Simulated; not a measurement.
**Geometry relaxation of Ta2N (part 1 of 2)**

System: Ta2N (3 atoms in the cell).
Method: DFT r2SCAN, scalar-relativistic, plane waves, PAW, no spin polarisation.

The structure derives from a Materials Project entry. It belongs to a series of runs on one base structure; here: structure listed in a database for this formula (P-3m1, No. 164). Figures and captions count atoms from 1; the log counts them from 0 in places.

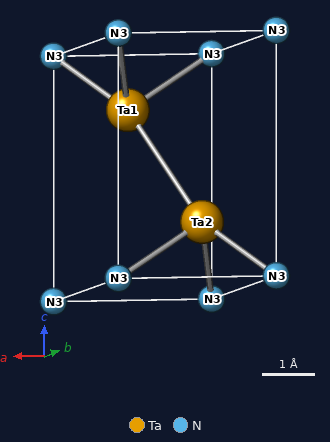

The structure as given in the input (ball-and-stick view of the cell of the calculation, seen at an oblique angle; atoms are numbered from 1 in the order of the input). Near neighbours in the crystal (not all of them lie inside the picture): Ta has 3 N at 2.18 Å and 12 Ta at 2.99 to 3.11 Å; N has 6 Ta at 2.18 Å.

**Summary**

| quantity | value |
| --- | --- |
| outcome | converged |
| space group (tolerance 0.01 Å) | P-3m1 (164) |
| electrons treated | 31 |
| free energy | −20276.1789 eV |
| Fermi energy | 20.004 eV |
| gap on the k-point mesh | none (metallic) |
| pressure | −0.05 GPa |
| final volume | 40.07 Å³ |
| largest force (length of the vector) at the end | 0.007 eV/Å |
| final cell | a = 3.062 Å, b = 3.062 Å, c = 4.935 Å, α = 90.00°, β = 90.00°, γ = 120.00° |
| hardware | 1 thread of Intel Xeon (Granite Rapids), 192 GiB of memory available, shared host |
| wall time | 18 s |
| peak memory | 0.44 GiB |

**Remarks**

Spin–orbit coupling is left out, which matters for Ta. The cell holds an odd number of electrons but the run has no spin polarisation.

**The input**
```yaml
crystal:
  lattice:
    - [3.112861506, 0.0, 0.0]
    - [-1.556430753, 2.6958171426, 0.0]
    - [0.0, 0.0, 4.869841]
  atoms:
    - { symbol: Ta, position: [0.66666667, 0.33333333, 0.745289] }
    - { symbol: Ta, position: [0.33333333, 0.66666667, 0.254711] }
    - { symbol: "N", position: [0.0, 0.0, 0.0] }
basis:
  ecutwfc: 500
kpoints:
  mp_grid: { grid: [6, 6, 4] }
hamiltonian:
  xc: r2scan
scf:
  occupations: { method: gaussian, width: 0.1 }
  lower_state_search: "off"
output:
  forces: true
  stress: true
  eigenvalues: true
relax:
  adjacent_minimum: "off"
  f_tol: 0.04
  max_steps: 70
  cell: { stress_tol: 0.4 }
```

Command:
```bash
dft run input.yaml --threads 1 --pin off --max-ram 2560MiB --backend cpu --events-out ev --progress --plain --runs-dir out
```

**What the program printed**
```
Engine: dft, x86_64-unknown-linux-gnu
Pseudopotentials: kind: paw
Pseudopotential: Ta, paw, valence charge 13, recommended cutoff 500 eV (meta_gga), Ta.paw
Pseudopotential: N, paw, valence charge 5, recommended cutoff 500 eV (meta_gga), N.paw
Functional definition: r2SCAN
  parameter k0 = 0.174
  parameter k1 = 0.065
  parameter a1 = 4.9479
  exchange = r2scan_x(k0 = k0, k1 = k1, a1 = a1)
  correlation = r2scan_c
Crystal: 3 atoms, lattice volume = 40.866 Å³
Basis set: ecut = 500 eV, 1085 PW (Γ), exchange–correlation on 96×96×144 points (64 copies of the dense FFT grid, shifted against one another)
Bands: 20, of which v1, the nominal top of the filled ones, is band 16 counted from 1 (15 counted from 0)
Symmetry: 12 space group operations
Space group: P-3m1 (ITA 164), of the structure as read, at distance tolerance 3.4e-5 Å
k-points: 24 of 144
Non-local potential: Ta, projectors of the file, l = 0: 3, l = 1: 2, l = 2: 2, l = 3: 1
Non-local potential: N, projectors of the file, l = 0: 2, l = 1: 2, l = 2: 1
PAW form: soft (Blöchl's): semilocal exchange-correlation on the pseudo side does not see the compensation charge
PAW frozen core: Ta, regenerated for the run's functional (the file was generated under x = pbe(κ = 0.804, μ = 0.2195149727645171), c = pbe(β = 0.06672455060314922))
PAW frozen core: N, regenerated for the run's functional (the file was generated under x = pbe(κ = 0.804, μ = 0.2195149727645171), c = pbe(β = 0.06672455060314922))
PAW one-centre angular grid: Ta, 590 points (default); XC on 160 Gauss nodes
PAW one-centre angular grid: N, 302 points (default); XC on 160 Gauss nodes
Initial density: superposition of atomic densities (neutral atoms: chi_scale 0, normalization atom), corrected by the library's trained network
Initial wavefunctions: pseudopotential atomic-orbital guess
Functional: x = r2scan, c = r2scan; τ floored in thin density (d = 2e-4 eV/Å³)
SCF iter   1: F=-20276.155522 eV  HF=-20276.089130 eV  |F-HF|=6.64e-2  |Δ(HF+E_count)|=         —  Δρ=8.08e-3  dr2=1.54e-2  dr2_τ=1.41e-1  ethr=1.77e-3  ⟨swp⟩=5.7  Hψ=2362  notcnv=0
preconditioner: auto → none  [insulator: Δε(μ)=0.211 eV  Ē_g=8.859 eV  σ=0.100 eV  W_gap=0.65  n_scr=10 (ndim 8)  ℏωp=22.5 eV  f_vac=0.000  D(μ)=1.32/eV (n_scr^D=8)  ε∞_Penn≈7.4]
SCF iter   2: F=-20276.160638 eV  HF=-20276.159882 eV  |F-HF|=7.56e-4  |Δ(HF+E_count)|=   7.08e-2  Δρ=4.61e-3  dr2=4.25e-3  dr2_τ=4.20e-4  ethr=4.97e-5  ⟨swp⟩=2.3  Hψ=1098  notcnv=0  defer=8
SCF iter   3: F=-20276.159545 eV  HF=-20276.162015 eV  |F-HF|=2.47e-3  |Δ(HF+E_count)|=   2.13e-3  Δρ=1.46e-3  dr2=2.87e-3  dr2_τ=1.14e-4  ethr=1.37e-5  ⟨swp⟩=2.0  Hψ=888  notcnv=0  defer=8
SCF iter   4: F=-20276.160997 eV  HF=-20276.161412 eV  |F-HF|=4.15e-4  |Δ(HF+E_count)|=   6.03e-4  Δρ=1.04e-3  dr2=5.07e-4  dr2_τ=4.44e-5  ethr=9.25e-6  ⟨swp⟩=2.0  Hψ=798  notcnv=0  defer=8
SCF iter   5: F=-20276.161304 eV  HF=-20276.161322 eV  |F-HF|=1.79e-5  |Δ(HF+E_count)|=   9.06e-5  Δρ=3.40e-4  dr2=4.05e-5  dr2_τ=1.33e-5  ethr=1.64e-6  ⟨swp⟩=2.0  Hψ=726  notcnv=0  defer=8
SCF iter   6: F=-20276.161320 eV  HF=-20276.161322 eV  |F-HF|=2.11e-6  |Δ(HF+E_count)|=   4.69e-8  Δρ=1.44e-4  dr2=6.84e-6  dr2_τ=2.71e-7  ethr=1.31e-7  ⟨swp⟩=2.0  Hψ=566  notcnv=0  defer=8
SCF iter   7: F=-20276.161323 eV  HF=-20276.161323 eV  |F-HF|=5.84e-8  |Δ(HF+E_count)|=   1.42e-6  Δρ=2.18e-5  dr2=1.06e-7  dr2_τ=5.90e-9  ethr=2.21e-8  ⟨swp⟩=2.0  Hψ=643  notcnv=0  defer=8
SCF iter   8: F=-20276.161323 eV  HF=-20276.161323 eV  |F-HF|=1.56e-9  |Δ(HF+E_count)|=   1.14e-7  Δρ=2.42e-6  dr2=1.14e-9  dr2_τ=1.94e-10  ethr=3.23e-10  ⟨swp⟩=7.2  Hψ=2038  notcnv=0
SCF 1 converged in 8 iterations: F = -20276.161323 eV  dr2 = 1.14e-9
  greatest PAW one-centre occupation: 0.998 electrons in one spin orbital (limit 2), on the Ta atom at site 1 (counted from 0), in its partial waves of l = 0
relax step   1: F+E_penalty+E_count = -20276.16132320 eV  Δ(F+E_penalty+E_count) = +0.000e0 eV  max|allowed force component| = 1.929e-1 eV/Å  Δτ_max = 0.0000 Å  P = -5.210 GPa  Ω = 40.866 Å³  (8 SCF iters, dr2 threshold 1.00e-7 eV, accepted)
Crystal: 3 atoms, lattice volume = 38.793 Å³
Basis set: ecut = 500 eV, 989 PW (Γ), exchange–correlation on 96×96×144 points (64 copies of the dense FFT grid, shifted against one another)
Initial density: handed on by an earlier stage of this run
Initial wavefunctions: those handed on with the density
iter 1 solved again at ethr=1.17e-4 eV; its pass at ethr=3.10e-3 eV (dr2=3.62e-2 eV) is discarded
SCF iter   1: F=-20276.100978 eV  HF=-20275.984226 eV  |F-HF|=1.17e-1  |Δ(HF+E_count)|=         —  Δρ=5.76e-3  dr2=3.65e-2  dr2_τ=1.81e-1  ethr=1.17e-4  ⟨swp⟩=1.0  Hψ=3362  notcnv=0
preconditioner: auto → Kerker (q_TF=auto, 2.628 Å⁻¹)  [metal: Δε(μ)=0.052 eV  Ē_g=9.061 eV  σ=0.100 eV  W_gap=0.28  n_scr=10 (ndim 8)  ℏωp=23.1 eV  f_vac=0.000  D(μ)=1.59/eV (n_scr^D=22)]
SCF iter   2: F=-20276.120949 eV  HF=-20276.130576 eV  |F-HF|=9.63e-3  |Δ(HF+E_count)|=   1.46e-1  Δρ=4.68e-3  dr2=1.65e-2  dr2_τ=3.41e-4  ethr=1.17e-4  ⟨swp⟩=2.0  Hψ=999  notcnv=0
SCF iter   3: F=-20276.123620 eV  HF=-20276.129153 eV  |F-HF|=5.53e-3  |Δ(HF+E_count)|=   1.42e-3  Δρ=2.76e-3  dr2=6.72e-3  dr2_τ=9.99e-4  ethr=5.32e-5  ⟨swp⟩=2.0  Hψ=753  notcnv=0
SCF iter   4: F=-20276.127415 eV  HF=-20276.128096 eV  |F-HF|=6.80e-4  |Δ(HF+E_count)|=   1.06e-3  Δρ=1.48e-3  dr2=1.04e-3  dr2_τ=8.04e-5  ethr=2.17e-5  ⟨swp⟩=2.2  Hψ=703  notcnv=0
SCF iter   5: F=-20276.128043 eV  HF=-20276.128044 eV  |F-HF|=1.43e-6  |Δ(HF+E_count)|=   5.16e-5  Δρ=3.80e-4  dr2=4.51e-5  dr2_τ=2.53e-6  ethr=3.35e-6  ⟨swp⟩=2.0  Hψ=726  notcnv=0
SCF iter   6: F=-20276.128059 eV  HF=-20276.128059 eV  |F-HF|=2.80e-7  |Δ(HF+E_count)|=   1.52e-5  Δρ=8.26e-5  dr2=2.66e-6  dr2_τ=2.06e-7  ethr=1.45e-7  ⟨swp⟩=2.2  Hψ=673  notcnv=0
SCF iter   7: F=-20276.128060 eV  HF=-20276.128060 eV  |F-HF|=3.07e-7  |Δ(HF+E_count)|=   7.77e-7  Δρ=4.04e-5  dr2=6.64e-7  dr2_τ=4.69e-8  ethr=8.59e-9  ⟨swp⟩=2.8  Hψ=813  notcnv=0
SCF iter   8: F=-20276.128060 eV  HF=-20276.128060 eV  |F-HF|=1.73e-8  |Δ(HF+E_count)|=   3.44e-9  Δρ=1.05e-5  dr2=4.28e-8  dr2_τ=3.08e-9  ethr=9.68e-10  ⟨swp⟩=6.0  Hψ=1948  notcnv=0
SCF 2 converged in 8 iterations: F = -20276.128060 eV  dr2 = 4.28e-8
relax step   2: F+E_penalty+E_count = -20276.12805996 eV  Δ(F+E_penalty+E_count) = +3.326e-2 eV  max|allowed force component| = 5.688e-1 eV/Å  Δτ_max = 0.0261 Å  P = +9.735 GPa  Ω = 38.793 Å³  energy of the carried Pulay correction = +1.002e-3 eV  (8 SCF iters, dr2 threshold 3.00e-7 eV, rejected (line search))
Crystal: 3 atoms, lattice volume = 40.150 Å³
Basis set: ecut = 500 eV, 1013 PW (Γ), exchange–correlation on 96×96×144 points (64 copies of the dense FFT grid, shifted against one another)
iter 1 solved again at ethr=9.53e-5 eV; its pass at ethr=3.10e-3 eV (dr2=2.95e-2 eV) is discarded
SCF iter   1: F=-20276.154298 eV  HF=-20276.098696 eV  |F-HF|=5.56e-2  |Δ(HF+E_count)|=         —  Δρ=4.47e-3  dr2=2.94e-2  dr2_τ=1.20e-1  ethr=9.53e-5  ⟨swp⟩=1.0  Hψ=3129  notcnv=0
preconditioner: auto → Kerker (q_TF=auto, 2.613 Å⁻¹)  [metal: Δε(μ)=0.029 eV  Ē_g=8.949 eV  σ=0.100 eV  W_gap=0.16  n_scr=10 (ndim 8)  ℏωp=22.7 eV  f_vac=0.000  D(μ)=1.47/eV (n_scr^D=10)]
SCF iter   2: F=-20276.173407 eV  HF=-20276.178731 eV  |F-HF|=5.32e-3  |Δ(HF+E_count)|=   8.00e-2  Δρ=3.24e-3  dr2=8.78e-3  dr2_τ=2.70e-4  ethr=9.48e-5  ⟨swp⟩=2.2  Hψ=961  notcnv=0
SCF iter   3: F=-20276.174767 eV  HF=-20276.178006 eV  |F-HF|=3.24e-3  |Δ(HF+E_count)|=   7.25e-4  Δρ=2.06e-3  dr2=3.83e-3  dr2_τ=4.97e-4  ethr=2.83e-5  ⟨swp⟩=2.0  Hψ=763  notcnv=0
SCF iter   4: F=-20276.176983 eV  HF=-20276.177397 eV  |F-HF|=4.13e-4  |Δ(HF+E_count)|=   6.09e-4  Δρ=7.76e-4  dr2=5.33e-4  dr2_τ=1.66e-5  ethr=1.24e-5  ⟨swp⟩=2.2  Hψ=700  notcnv=0
SCF iter   5: F=-20276.177304 eV  HF=-20276.177321 eV  |F-HF|=1.72e-5  |Δ(HF+E_count)|=   7.55e-5  Δρ=2.98e-4  dr2=4.27e-5  dr2_τ=1.78e-6  ethr=1.72e-6  ⟨swp⟩=2.0  Hψ=705  notcnv=0
SCF iter   6: F=-20276.177325 eV  HF=-20276.177327 eV  |F-HF|=1.07e-6  |Δ(HF+E_count)|=   5.18e-6  Δρ=5.90e-5  dr2=2.38e-6  dr2_τ=5.48e-8  ethr=1.38e-7  ⟨swp⟩=2.0  Hψ=734  notcnv=0
SCF iter   7: F=-20276.177326 eV  HF=-20276.177326 eV  |F-HF|=1.91e-7  |Δ(HF+E_count)|=   2.62e-7  Δρ=2.27e-5  dr2=2.89e-7  dr2_τ=1.50e-8  ethr=7.68e-9  ⟨swp⟩=2.2  Hψ=727  notcnv=0
SCF iter   8: F=-20276.177326 eV  HF=-20276.177326 eV  |F-HF|=7.71e-9  |Δ(HF+E_count)|=   1.86e-8  Δρ=4.49e-6  dr2=1.34e-8  dr2_τ=4.02e-10  ethr=9.33e-10  ⟨swp⟩=2.2  Hψ=669  notcnv=0
SCF iter   9: F=-20276.177326 eV  HF=-20276.177326 eV  |F-HF|=9.24e-10  |Δ(HF+E_count)|=  2.40e-10  Δρ=1.70e-6  dr2=1.54e-9  dr2_τ=7.76e-11  ethr=6.19e-12  ⟨swp⟩=5.1  Hψ=1823  notcnv=0
SCF 3 converged in 9 iterations: F = -20276.177326 eV  dr2 = 1.54e-9
relax step   3: F+E_penalty+E_count = -20276.17732624 eV  Δ(F+E_penalty+E_count) = -1.600e-2 eV  max|allowed force component| = 2.840e-2 eV/Å  Δτ_max = 0.0027 Å  P = -0.280 GPa  Ω = 40.150 Å³  energy of the carried Pulay correction = +3.404e-4 eV  (9 SCF iters, accepted)
Crystal: 3 atoms, lattice volume = 40.056 Å³
iter 1 solved again at ethr=1.37e-6 eV; its pass at ethr=3.10e-3 eV (dr2=4.26e-4 eV) is discarded
SCF iter   1: F=-20276.177815 eV  HF=-20276.177459 eV  |F-HF|=3.56e-4  |Δ(HF+E_count)|=         —  Δρ=9.51e-4  dr2=4.81e-4  dr2_τ=1.12e-3  ethr=1.37e-6  ⟨swp⟩=2.1  Hψ=3045  notcnv=0
preconditioner: auto → Kerker (q_TF=auto, 2.614 Å⁻¹)  [metal: Δε(μ)=0.112 eV  Ē_g=8.923 eV  σ=0.100 eV  W_gap=0.44  n_scr=10 (ndim 8)  ℏωp=22.7 eV  f_vac=0.000  D(μ)=1.41/eV (n_scr^D=8)]
SCF iter   2: F=-20276.177990 eV  HF=-20276.178055 eV  |F-HF|=6.51e-5  |Δ(HF+E_count)|=   5.96e-4  Δρ=5.18e-4  dr2=1.52e-4  dr2_τ=4.25e-6  ethr=1.37e-6  ⟨swp⟩=2.1  Hψ=841  notcnv=0
SCF iter   3: F=-20276.178039 eV  HF=-20276.178052 eV  |F-HF|=1.38e-5  |Δ(HF+E_count)|=   2.33e-6  Δρ=1.61e-4  dr2=2.43e-5  dr2_τ=8.33e-7  ethr=4.91e-7  ⟨swp⟩=2.5  Hψ=635  notcnv=0
SCF iter   4: F=-20276.178048 eV  HF=-20276.178049 eV  |F-HF|=2.49e-7  |Δ(HF+E_count)|=   3.71e-6  Δρ=6.36e-5  dr2=1.45e-6  dr2_τ=2.34e-7  ethr=7.84e-8  ⟨swp⟩=2.1  Hψ=624  notcnv=0
SCF iter   5: F=-20276.178049 eV  HF=-20276.178049 eV  |F-HF|=2.11e-7  |Δ(HF+E_count)|=   1.64e-7  Δρ=3.07e-5  dr2=5.00e-7  dr2_τ=3.27e-8  ethr=9.68e-10  ⟨swp⟩=6.2  Hψ=2219  notcnv=0
SCF iter   6: F=-20276.178049 eV  HF=-20276.178049 eV  |F-HF|=2.68e-9  |Δ(HF+E_count)|=   1.31e-8  Δρ=5.93e-6  dr2=1.72e-8  dr2_τ=6.31e-10  ethr=9.68e-10  ⟨swp⟩=4.7  Hψ=1540  notcnv=0
SCF 4 converged in 6 iterations: F = -20276.178049 eV  dr2 = 1.72e-8
relax step   4: F+E_penalty+E_count = -20276.17804891 eV  Δ(F+E_penalty+E_count) = -7.227e-4 eV  max|allowed force component| = 4.932e-2 eV/Å  Δτ_max = 0.0019 Å  P = +0.326 GPa  Ω = 40.056 Å³  energy of the carried Pulay correction = +3.853e-4 eV  (6 SCF iters, dr2 threshold 3.00e-7 eV, accepted)
Crystal: 3 atoms, lattice volume = 39.762 Å³
Basis set: ecut = 500 eV, 1015 PW (Γ), exchange–correlation on 96×96×144 points (64 copies of the dense FFT grid, shifted against one another)
iter 1 solved again at ethr=3.43e-5 eV; its pass at ethr=3.10e-3 eV (dr2=1.06e-2 eV) is discarded
SCF iter   1: F=-20276.167398 eV  HF=-20276.161480 eV  |F-HF|=5.92e-3  |Δ(HF+E_count)|=         —  Δρ=4.03e-3  dr2=1.06e-2  dr2_τ=2.79e-2  ethr=3.43e-5  ⟨swp⟩=1.2  Hψ=3156  notcnv=0
preconditioner: auto → none  [insulator: Δε(μ)=0.233 eV  Ē_g=8.943 eV  σ=0.100 eV  W_gap=0.89  n_scr=10 (ndim 8)  ℏωp=22.8 eV  f_vac=0.000  D(μ)=0.50/eV (n_scr^D=2)  ε∞_Penn≈7.5]
SCF iter   2: F=-20276.170467 eV  HF=-20276.173742 eV  |F-HF|=3.27e-3  |Δ(HF+E_count)|=   1.23e-2  Δρ=2.31e-3  dr2=4.03e-3  dr2_τ=3.00e-4  ethr=3.41e-5  ⟨swp⟩=2.0  Hψ=901  notcnv=0
SCF iter   3: F=-20276.172749 eV  HF=-20276.173130 eV  |F-HF|=3.80e-4  |Δ(HF+E_count)|=   6.12e-4  Δρ=1.21e-3  dr2=6.22e-4  dr2_τ=1.07e-4  ethr=1.30e-5  ⟨swp⟩=2.0  Hψ=772  notcnv=0
SCF iter   4: F=-20276.173109 eV  HF=-20276.173091 eV  |F-HF|=1.88e-5  |Δ(HF+E_count)|=   3.92e-5  Δρ=5.58e-4  dr2=5.99e-5  dr2_τ=5.19e-6  ethr=2.01e-6  ⟨swp⟩=2.0  Hψ=717  notcnv=0
SCF iter   5: F=-20276.173130 eV  HF=-20276.173128 eV  |F-HF|=2.59e-6  |Δ(HF+E_count)|=   3.72e-5  Δρ=1.83e-4  dr2=5.21e-6  dr2_τ=6.57e-7  ethr=1.93e-7  ⟨swp⟩=2.0  Hψ=644  notcnv=0
SCF iter   6: F=-20276.173132 eV  HF=-20276.173132 eV  |F-HF|=1.10e-7  |Δ(HF+E_count)|=   4.30e-6  Δρ=2.75e-5  dr2=1.20e-7  dr2_τ=1.58e-8  ethr=9.68e-10  ⟨swp⟩=5.0  Hψ=2400  notcnv=0
SCF 5 converged in 6 iterations: F = -20276.173132 eV  dr2 = 1.20e-7
relax step   5: F+E_penalty+E_count = -20276.17313220 eV  Δ(F+E_penalty+E_count) = +4.917e-3 eV  max|allowed force component| = 8.165e-2 eV/Å  Δτ_max = 0.0101 Å  P = +2.111 GPa  Ω = 39.762 Å³  energy of the carried Pulay correction = +5.272e-4 eV  (6 SCF iters, dr2 threshold 3.00e-7 eV, rejected (line search))
Crystal: 3 atoms, lattice volume = 40.043 Å³
iter 1 solved again at ethr=2.39e-5 eV; its pass at ethr=3.10e-3 eV (dr2=7.40e-3 eV) is discarded
SCF iter   1: F=-20276.174455 eV  HF=-20276.169772 eV  |F-HF|=4.68e-3  |Δ(HF+E_count)|=         —  Δρ=3.31e-3  dr2=7.48e-3  dr2_τ=1.98e-2  ethr=2.39e-5  ⟨swp⟩=1.2  Hψ=3168  notcnv=0
preconditioner: auto → Kerker (q_TF=auto, 2.614 Å⁻¹)  [metal: Δε(μ)=0.076 eV  Ē_g=8.941 eV  σ=0.100 eV  W_gap=0.41  n_scr=10 (ndim 8)  ℏωp=22.7 eV  f_vac=0.000  D(μ)=1.25/eV (n_scr^D=8)]
SCF iter   2: F=-20276.177718 eV  HF=-20276.178918 eV  |F-HF|=1.20e-3  |Δ(HF+E_count)|=   9.15e-3  Δρ=1.68e-3  dr2=2.20e-3  dr2_τ=6.22e-5  ethr=2.39e-5  ⟨swp⟩=2.2  Hψ=855  notcnv=0
SCF iter   3: F=-20276.178455 eV  HF=-20276.178722 eV  |F-HF|=2.67e-4  |Δ(HF+E_count)|=   1.96e-4  Δρ=6.24e-4  dr2=4.24e-4  dr2_τ=1.45e-5  ethr=7.09e-6  ⟨swp⟩=2.4  Hψ=704  notcnv=0
SCF iter   4: F=-20276.178644 eV  HF=-20276.178648 eV  |F-HF|=3.66e-6  |Δ(HF+E_count)|=   7.42e-5  Δρ=2.31e-4  dr2=2.27e-5  dr2_τ=1.85e-6  ethr=1.37e-6  ⟨swp⟩=2.1  Hψ=721  notcnv=0
SCF iter   5: F=-20276.178650 eV  HF=-20276.178650 eV  |F-HF|=6.94e-7  |Δ(HF+E_count)|=   2.58e-6  Δρ=1.02e-4  dr2=3.70e-6  dr2_τ=4.28e-7  ethr=7.32e-8  ⟨swp⟩=2.0  Hψ=771  notcnv=0
SCF iter   6: F=-20276.178650 eV  HF=-20276.178650 eV  |F-HF|=7.85e-9  |Δ(HF+E_count)|=   5.74e-7  Δρ=1.88e-5  dr2=1.57e-7  dr2_τ=6.88e-9  ethr=1.19e-8  ⟨swp⟩=2.0  Hψ=757  notcnv=0
SCF iter   7: F=-20276.178650 eV  HF=-20276.178650 eV  |F-HF|=3.49e-9  |Δ(HF+E_count)|=   3.48e-7  Δρ=5.45e-6  dr2=1.46e-8  dr2_τ=5.29e-10  ethr=5.06e-10  ⟨swp⟩=2.3  Hψ=788  notcnv=0
SCF iter   8: F=-20276.178650 eV  HF=-20276.178650 eV  |F-HF|=2.18e-10  |Δ(HF+E_count)|=  2.22e-10  Δρ=1.52e-6  dr2=9.86e-10  dr2_τ=2.72e-11  ethr=6.19e-12  ⟨swp⟩=5.2  Hψ=1848  notcnv=0
SCF 6 converged in 8 iterations: F = -20276.178650 eV  dr2 = 9.86e-10
relax step   6: F+E_penalty+E_count = -20276.17865015 eV  Δ(F+E_penalty+E_count) = -6.012e-4 eV  max|allowed force component| = 4.476e-2 eV/Å  Δτ_max = 0.0017 Å  P = +0.339 GPa  Ω = 40.043 Å³  energy of the carried Pulay correction = +3.917e-4 eV  (8 SCF iters, accepted)
Crystal: 3 atoms, lattice volume = 39.965 Å³
Basis set: ecut = 500 eV, 1039 PW (Γ), exchange–correlation on 96×96×144 points (64 copies of the dense FFT grid, shifted against one another)
iter 1 solved again at ethr=4.58e-5 eV; its pass at ethr=3.10e-3 eV (dr2=1.42e-2 eV) is discarded
```
